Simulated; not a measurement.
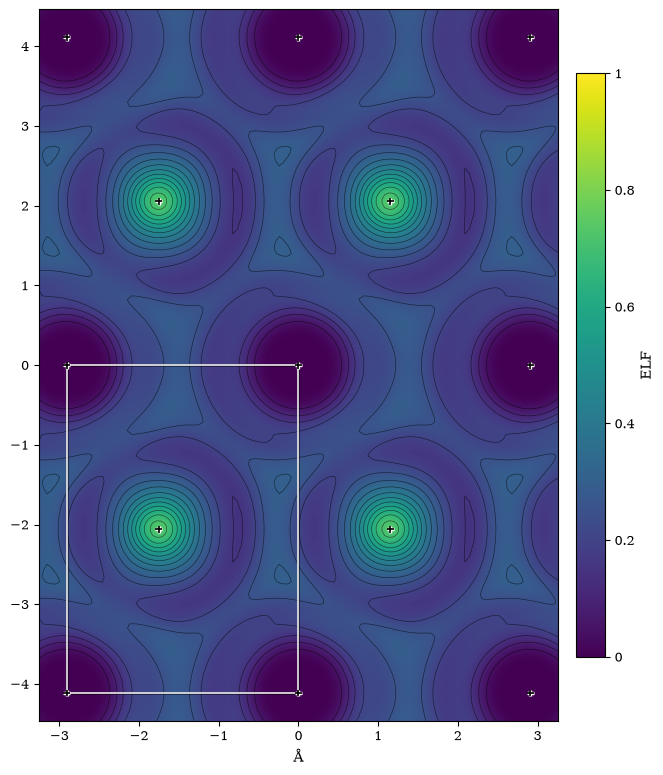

The electron localisation function on a plane through atoms (crosses mark nuclei in the plane).

Theory: DFT PBEsol, scalar-relativistic, plane waves, PAW.

Candidates:
A. ZnAg, a = 3.25 Å, b = 3.25 Å, c = 3.06 Å, α = 90.00°, β = 90.00°, γ = 90.00°. Space group P4/mmm; changed on purpose from its base cell (strain +0.030 along x and y, -0.030 along z, atoms carried along); computed pressure about −6 GPa in this cell; computed without spin polarisation.
B. ZnNi, a = 2.91 Å, b = 2.91 Å, c = 2.91 Å, α = 90.00°, β = 90.00°, γ = 90.00°. Space group P4mm; changed on purpose from its base cell (atom 2 (Ni) moved by (-0.300, +0.000) A along x and z); not relaxed (largest force 1.6 eV/Å); computed pressure about −4 GPa in this cell; the program warned that a starting moment wasn't kept; spin-polarised, but the moments vanished.

**Which system is this?**

Candidate B: ZnNi on the (110) plane of the conventional cell, which holds Zn and Ni. Zn–Ni (2.36 Å): the ELF is about 0.25 at the midpoint (no localised pair shows between them).

Time and hardware: of two timed runs behind this (PBEsol single point; inputs of 2 atoms), the shorter took 18 s of wall time and the longer 65 s, on one thread of Arm Neoverse V2. The hosts were shared, so the times are rough. The program was a development build.
